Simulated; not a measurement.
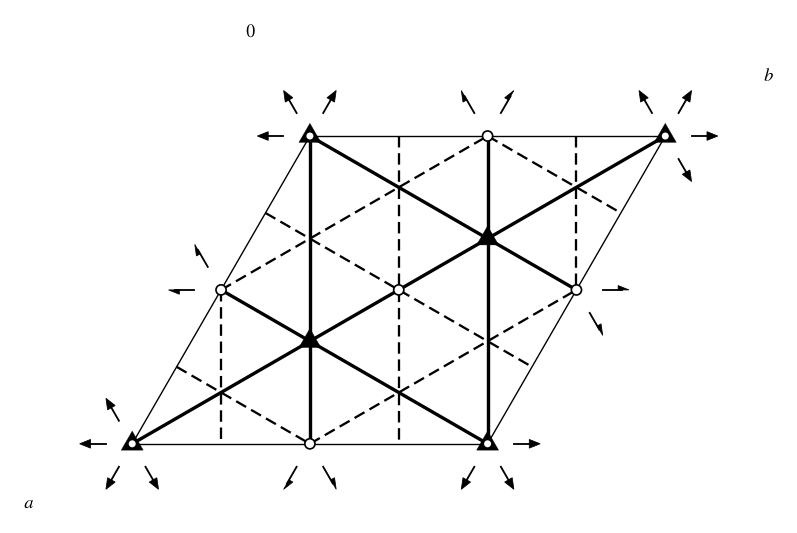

Symmetry elements of a space group, projected down c, computed from the operations of a computed or model structure of composition Bi2Te2Pb2S3.

Graphical symbols as in the International Tables (origin upper left, heights as fractions; handed screw axes are marked by their printed symbols).

Question: Which space group is it?

Answer: No. 164, P-3m1; primitive trigonal (hexagonal lattice), point group -3m, 12 general positions a cell.

Question: List the elements shown.

Answer: −3 axes along c at (0, 0); 3 axes along c at (1/3, 2/3), (2/3, 1/3); inversion centres at (0, 0), (0, 1/2), (1/2, 0), (1/2, 1/2); mirror planes holding c and [1 2 0] or [2 1 0] or [−1 1 0]; in-plane glide planes holding c and [1 2 0] or [2 1 0] or [−1 1 0]; 2 axes along [1 1 0] at height 0; 2 axes along a at height 0; 2 axes along b at height 0; 2₁ axes along [1 1 0] at height 0; 2₁ axes along a at height 0; 2₁ axes along b at height 0. Heights repeat every half period; positions are (a, b) fractions, modulo 1.

Question: Write the general positions (in any order).

Answer: x, y, z
−x, −y, −z
−y, x−y, z
y, −x+y, −z
−x+y, −x, z
x−y, x, −z
y, x, −z
−y, −x, z
x−y, −y, −z
−x+y, y, z
−x, −x+y, −z
x, x−y, z

The PBE+D3(BJ) cell relaxation behind this (9 atoms in its input) took 2.1 min on one thread (processor not recorded). The program was a development build.
